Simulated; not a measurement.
## Energy of BaSi2 along an even scaling of the cell

System: BaSi2 (P-3m1, 3 atoms in the cell).
Method: Kohn-Sham DFT of a periodic cell, PBE, built-in PAW, no spin polarisation.

The 6 runs differ only in the geometry, by an even scaling of the cell at fixed fractional positions. The structure derives from a Materials Project entry.

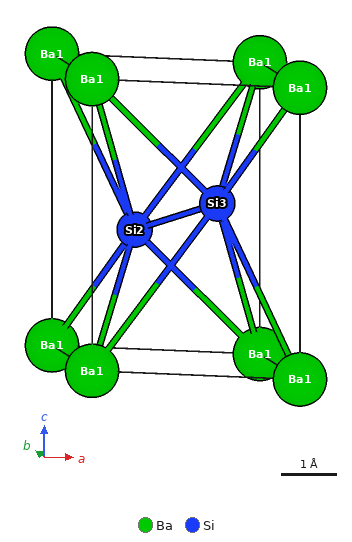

Figure 1. The structure of run 4 (ball-and-stick view of the cell of the calculation, seen slightly off an axis; atoms are numbered from 1 in the order of the input).

**Input of run 4**
```yaml
crystal:
  lattice:
    - [4.0620253061, 0.0, 0.0]
    - [-2.0310126531, 3.5178171059, 0.0]
    - [0.0, 0.0, 5.40910811]
  atoms:
    - { symbol: Ba, position: [0.0, 0.0, 0.0] }
    - { symbol: Si, position: [0.3333333333, 0.6666666667, 0.43576415] }
    - { symbol: Si, position: [0.6666666667, 0.3333333333, 0.56423585] }
hamiltonian:
  xc: pbe
  pseudopotentials: { kind: paw }
kpoints:
  mp_grid: { grid: [8, 8, 5] }
scf:
  occupations: { method: fermi_dirac, width: 0.05 }
output:
  forces: true
  stress: true
  eigenvalues: true
```

Command:
```bash
dft run input.yaml --threads 2 --pin off --max-ram 5120MiB --backend cpu --events-out ev --progress --plain --runs-dir out
```

Run 2 differs from it as follows:
```diff
-    - [4.0620253061, 0.0, 0.0]
-    - [-2.0310126531, 3.5178171059, 0.0]
-    - [0.0, 0.0, 5.40910811]
+    - [4.0071263425, 0.0, 0.0]
+    - [-2.0035631713, 3.4702732087, 0.0]
+    - [0.0, 0.0, 5.3360030929]
```

**Results, with one run withheld**

```csv
run,volume per atom (Å³),"free energy per atom, from the lowest run given (meV)",pressure (GPa)
1,24.219,14.16,3.42
2,24.734,?,?
3,25.249,0.82,0.82
4,25.764,0.00,−0.29
5,26.795,8.01,−2.11
6,27.310,15.99,−2.84
```

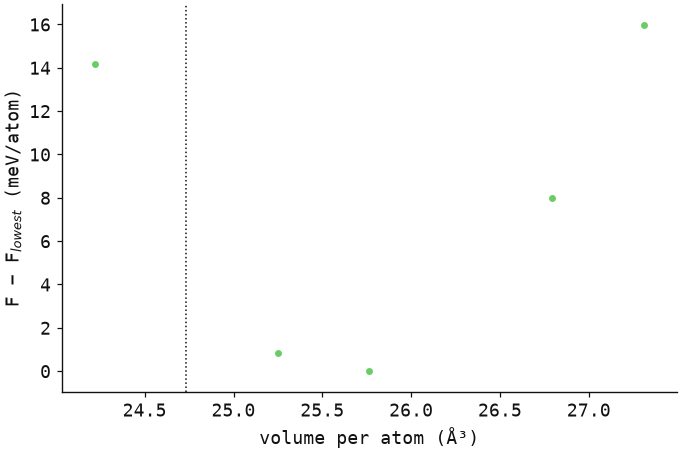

Figure 2. Free energy per atom of the runs given; the dotted line marks run 2.

Estimate the energy of run 2 from the others.

A cubic polynomial in V^(−2/3) (the Birch–Murnaghan form), fitted to the 5 runs given, misses them by at most 0.02 meV per atom. With x = V^(−2/3) − 0.11445 Å⁻², it reads F = 0.16143 − 882.91 x + 7.1228e+05 x² + 4.2416e+06 x³ (meV per atom). At run 2 it gives 5.35 meV per atom, and the run itself gives 5.40. The slope of the fit gives a pressure −dF/dV of 2.05 GPa there, and the run prints 2.05 GPa. The fit has its minimum at 25.620 Å³ per atom, where V d²F/dV² gives 53 GPa. Cell shape and fractional positions are held, so this is the stiffness under even scaling; the relaxed bulk modulus wasn't computed.

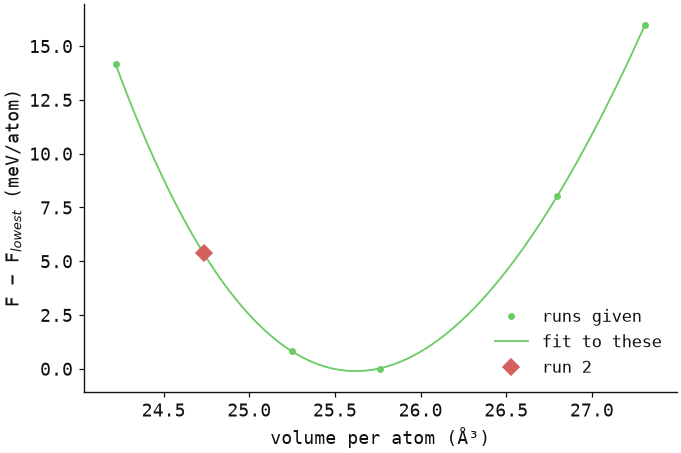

Figure 3. The fit and the withheld run.

**Output, shortened to warnings, some set-up lines, iterations and results (run 2)**
```
Basis set: ecut = 420 eV, 1421 PW (Γ), exchange–correlation on 54×54×72 points (8 copies of the dense FFT grid, shifted against one another)
Symmetry: 12 space group operations
k-points: 40 of 320
Initial density: superposition of atomic densities (neutral atoms: chi_scale 0, normalization atom), corrected by the library's trained network
[...]
SCF iter   1: F=—  HF=-7222.261275 eV  |F-HF|=—  |Δ(HF+E_count)|=         —  Δρ=2.54e-3  dr2=9.52e-3  ethr=1.77e-3  ⟨swp⟩=7.1  Hψ=3853  notcnv=0
SCF iter   2: F=—  HF=-7222.259606 eV  |F-HF|=—  |Δ(HF+E_count)|=   1.67e-3  Δρ=1.59e-3  dr2=4.12e-3  ethr=5.29e-5  ⟨swp⟩=1.4  Hψ=923  notcnv=0
SCF iter   3: F=—  HF=-7222.258690 eV  |F-HF|=—  |Δ(HF+E_count)|=   9.16e-4  Δρ=3.25e-4  dr2=1.68e-4  ethr=2.29e-5  ⟨swp⟩=2.0  Hψ=696  notcnv=0
SCF iter   4: F=—  HF=-7222.258628 eV  |F-HF|=—  |Δ(HF+E_count)|=   6.27e-5  Δρ=9.00e-5  dr2=9.29e-6  ethr=9.32e-7  ⟨swp⟩=2.5  Hψ=886  notcnv=0
SCF iter   5: F=—  HF=-7222.258601 eV  |F-HF|=—  |Δ(HF+E_count)|=   2.64e-5  Δρ=1.72e-5  dr2=7.37e-7  ethr=5.16e-8  ⟨swp⟩=2.0  Hψ=855  notcnv=0
SCF iter   6: F=-7222.258601 eV  HF=-7222.258601 eV  |F-HF|=1.85e-8  |Δ(HF+E_count)|=   1.92e-7  Δρ=5.06e-6  dr2=2.92e-8  ethr=5.56e-10  ⟨swp⟩=6.5  Hψ=2822  notcnv=0
SCF 1 converged in 6 iterations: F = -7222.258601 eV  dr2 = 2.92e-8
SCF converged after 6 iterations
Free energy (F): -7222.258601 eV
Harris-Foulkes:  -7222.258601 eV  (|F-HF|=1.85e-8)
Internal energy: -7222.253102 eV  (E = F + TS)
E sigma→0 (E₀):  -7222.255851 eV
Entropy (-TS):   -0.005500 eV (-1.833 meV/atom)
Fermi energy:    9.076562 eV
--- Per-component energies (eV) ---
  E_band       = -15.100492
  E_kinetic    = 250.647073
  E_local      = -281.208721  (includes V_loc(G=0)·N_el)
  E_nonlocal   = 108.874181
  E_hartree    = 88.999607
  E_xc         = -279.674609
  E_vxc        = -230.879459  (∫ρ·V_xc dr)
  E_paw        = -6251.221388  (= ΣΔE_a)
  E_vpaw       = -40.535222  (= ΣTr[D̂ρ^β])
  E_aug_tail   = 0.000011  (compensation charges beyond the density's cutoff)
  E_ewald      = -858.669255
  E_smearing   = -0.005500  (= −TS)
  E_closure    = 0.000000  (closes the sum)
  Σ components = -7222.258601   (vs F -7222.258601, Δ=0.00e0)
--- Forces (eV/Å), atoms counted from 1 ---
  atom   1  Ba     0.00000000     0.00000000     0.00000000
  atom   2  Si    -0.00000000     0.00000000    -0.05461414
  atom   3  Si     0.00000000     0.00000000     0.05461414
  max |Σ_I F_I| component: 1.39e-17 eV/Å
--- Stress (GPa, compression-positive) ---
        2.516333       0.000000       0.000000
        0.000000       2.516333       0.000000
        0.000000       0.000000       1.119356
  P = ⅓ Tr σ = 2.0507 GPa (20.507 kbar)
```
